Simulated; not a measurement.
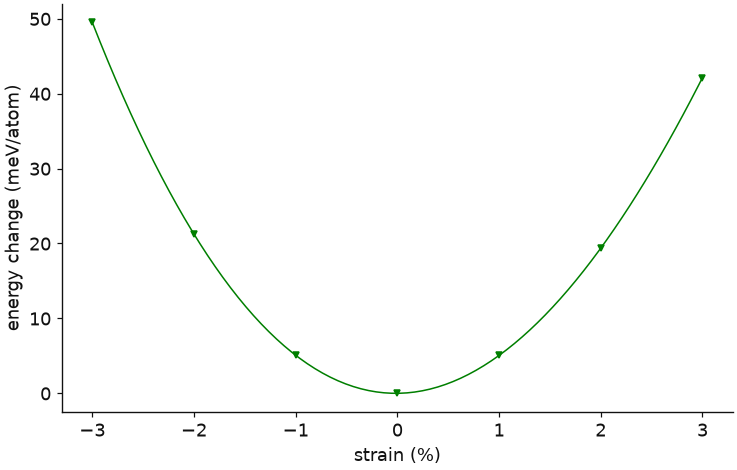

The picture above shows the energy change against strain.

Calculation: energy, stress and cell of a relaxed crystal along a series of strains, atoms and what the cell freedom names relaxed within the symmetry; stress is positive in compression; plane waves with PAW datasets, Γ-centred k mesh; energies extrapolated to zero smearing. Level: r2SCAN, no spin polarisation.

> For which of these solids was it computed?
A. TiAl₃, I4/mmm (No. 139), 15.7 Å³/atom, strain kind isotropic
B. Ti, Fm-3m (No. 225), 17.4 Å³/atom, strain kind biaxial ab
C. Mo, Im-3m (No. 229), 15.6 Å³/atom, strain kind isotropic

A, TiAl₃: energy change from 0.00 meV/atom to 49.52 meV/atom. The others give: Mo, energy change from 0 meV/atom to 521 meV/atom; Ti, energy change from 0.00 meV/atom to 32.63 meV/atom.

For Mo, limits of the calculation: far from the equilibrium volume.

Timing: 21 timed runs behind this (inputs of 2 to 8 atoms) needed 4.1 s to 1.7 min of wall time each (median 36 s), on one thread of various Arm Neoverse and Intel Xeon processors. The hosts were shared, so the times are rough. The program was a development build.
